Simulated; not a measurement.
# Calculations on SiSn15O32

## 1. Relaxation

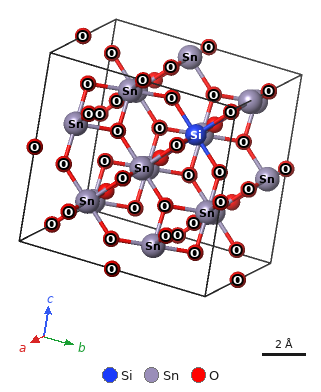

This is the input geometry for a relaxation of a defect cell of composition SiSn15O32. A ball-and-stick model of the cell of the calculation (origin shifted), seen slightly off an axis.

Case: Si on a Sn site (a), charge +0, atoms relaxed at the host's cell.

These are results of DFT PBE, scalar-relativistic, plane waves, PAW, not measurements.

Settings: plane-wave cutoff 420 eV; k-point mesh 2 × 2 × 2; occupations gaussian; smearing width 0.01 eV; mesh shifted by (0.5, 0.5, 0.5); no spin polarisation; atoms relaxed in a fixed cell; force threshold 0.025 eV/Å; at most 45 steps.

```
CELL_PARAMETERS angstrom
4.82652 4.82837 6.47633
4.82652 -4.82837 -6.47633
-4.82652 4.82837 -6.47633
ATOMIC_POSITIONS crystal
Si 0.50000 0.87500 0.87500
Sn 0.50000 0.62500 0.62500
Sn 0.50000 0.37500 0.37500
Sn 0.50000 0.12500 0.12500
Sn 0.00000 0.37500 0.87500
Sn 0.00000 0.12500 0.62500
Sn 0.00000 0.87500 0.37500
Sn 0.00000 0.62500 0.12500
Sn 0.00000 0.25000 0.25000
Sn 0.00000 0.00000 0.00000
Sn 0.00000 0.75000 0.75000
Sn 0.00000 0.50000 0.50000
Sn 0.50000 0.75000 0.25000
Sn 0.50000 0.50000 0.00000
Sn 0.50000 0.25000 0.75000
Sn 0.50000 0.00000 0.50000
O 0.30658 0.90325 0.90333
O 0.30658 0.65325 0.65333
O 0.30658 0.40325 0.40333
O 0.30658 0.15325 0.15333
O 0.80658 0.40325 0.90333
O 0.80658 0.15325 0.65333
O 0.80658 0.90325 0.40333
O 0.80658 0.65325 0.15333
O 0.49992 0.02825 0.72167
O 0.49992 0.77825 0.47167
O 0.49992 0.52825 0.22167
O 0.49992 0.27825 0.97167
O 0.99992 0.52825 0.72167
O 0.99992 0.27825 0.47167
O 0.99992 0.02825 0.22167
O 0.99992 0.77825 0.97167
O 0.50008 0.72175 0.02833
O 0.50008 0.47175 0.77833
O 0.50008 0.22175 0.52833
O 0.50008 0.97175 0.27833
O 0.00008 0.22175 0.02833
O 0.00008 0.97175 0.77833
O 0.00008 0.72175 0.52833
O 0.00008 0.47175 0.27833
O 0.69342 0.09675 0.09667
O 0.69342 0.84675 0.84667
O 0.69342 0.59675 0.59667
O 0.69342 0.34675 0.34667
O 0.19342 0.59675 0.09667
O 0.19342 0.34675 0.84667
O 0.19342 0.09675 0.59667
O 0.19342 0.84675 0.34667
```

Q: What does the optimiser find from here?

A: Over 5 geometry steps the energy falls by 1.820 eV per cell of the calculation. The largest force component goes from 2 to 0.021 eV/Å. The largest moves, 0.22 Å, are those of O17, O18, O41 and O42. O18 goes along [1 2 2]. By element the largest moves are O 0.22 Å, Sn 0.09 Å. Si stays in place. The lattice vectors keep their values. Near-neighbour distances that change, for instance: Si1–O17 2.089 → 1.874 Å, Si1–O25 2.093 → 1.906 Å, Sn10–O42 2.093 → 2.161 Å, Si1–Sn2 3.238 → 3.172 Å. Bond angles that change, for instance: Sn4–O41–Sn9 129.2° → 120.1°, O18–Sn2–O42 78.4° → 69.9°, Si1–O41–Sn9 129.2° → 135.8°. The run took 50 s on 4 threads of Intel(R) Xeon(R) 6975P-C (Granite Rapids) (shared host), peak memory 2.9 GiB.

History of the run:

```json
{"step": "0", "E − E(0), meV/atom": "0.00", "largest force component, eV/Å": "1.9649"}
{"step": "1", "E − E(0), meV/atom": "-30.53", "largest force component, eV/Å": "1.0129"}
{"step": "2", "E − E(0), meV/atom": "-35.98", "largest force component, eV/Å": "0.5439"}
{"step": "3", "E − E(0), meV/atom": "-36.73", "largest force component, eV/Å": "0.1933"}
{"step": "4", "E − E(0), meV/atom": "-37.90", "largest force component, eV/Å": "0.0508"}
{"step": "5", "E − E(0), meV/atom": "-37.93", "largest force component, eV/Å": "0.0207"}
```

The end point in the same view:

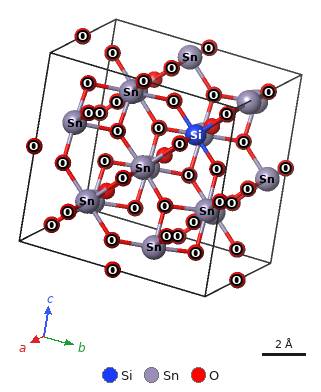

## 2. Relaxation

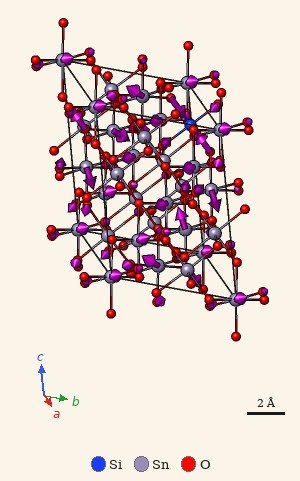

A relaxation of a defect cell of composition SiSn₁₅O₃₂ (cell charge +1). The starting structure is drawn; purple arrows show the displacements, 50 times their true length.

Style: ball-and-stick. Shown: the cell of the calculation, slightly off an axis.

Case: Si on a Sn site (a), charge +1, atoms relaxed at the host's cell.

Computed with DFT PBE, scalar-relativistic, plane waves, PAW. (plane-wave cutoff 420 eV; k-point mesh 2 × 2 × 2; occupations gaussian; smearing width 0.01 eV; mesh shifted by (0.5, 0.5, 0.5); collinear spin; atoms relaxed in a fixed cell; force threshold 0.025 eV/Å; at most 45 steps)

Q: What happened in the run?

A: Over 3 accepted moves (4 points after the start) the energy falls by 45.1 meV per cell of the calculation. Largest force component: 0.29 eV/Å at the start, 0.012 eV/Å at the end. The line search rejected the trial step at point 3 of the run, counted from 0. The largest moves, 0.030 Å, are those of O atoms. By element the largest moves are O 0.030 Å, Sn 0.026 Å. Si stays in place. The lattice vectors keep their values. Some distances before and after: O–Sn 2.143 → 2.187 Å, O–Si 1.906 → 1.875 Å, O–Sn 2.161 → 2.184 Å, O–Sn 2.142 → 2.156 Å. The run took 2.2 min on 4 threads of Intel(R) Xeon(R) 6975P-C (Granite Rapids), with other jobs on the host, peak memory 3.3 GiB.

Limits of the set-up: the cell is charged, on a uniform background, and energies carry no finite-size correction.

## 3. Defect

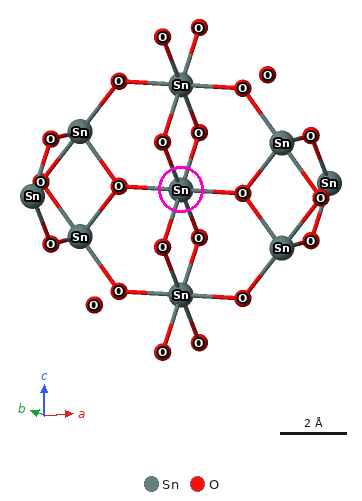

Perfect SnO₂. A ball-and-stick model of the atoms within 5.4 Å of one point, in a slice 5.0 Å thick across the line of sight, seen slightly off an axis.

Level of theory: DFT PBE, scalar-relativistic, plane waves, PAW. (plane-wave cutoff 420 eV; k-point mesh 2 × 2 × 2; occupations gaussian; smearing width 0.01 eV; mesh shifted by (0.5, 0.5, 0.5); collinear spin) The cell is small and the k-mesh coarse, so the numbers are rough. A uniform background neutralises the charged cell. The axes drawn are those of the host's conventional cell.

A tin atom is replaced by silicon at the ringed place, in charge state +1. The supercell has 48 sites, and the atoms are relaxed at the host's cell.

Q: Predict the relaxed surroundings of the defect.

A: In the host the Sn atom has 6 O at 2.09 Å; the Si atom ends with 6 O at 1.86 to 1.88 Å. Of the host's atoms, an oxygen atom moves furthest from its site, by 0.24 Å. The cell's net moment is 1.00 μB.

The relaxed defect, seen from the same direction:

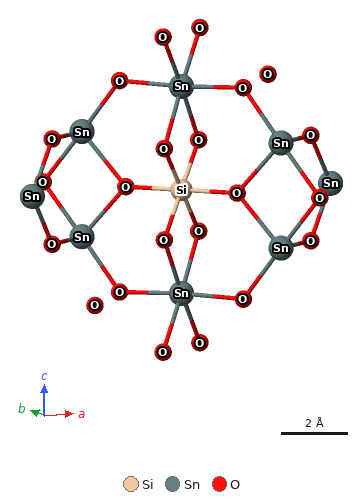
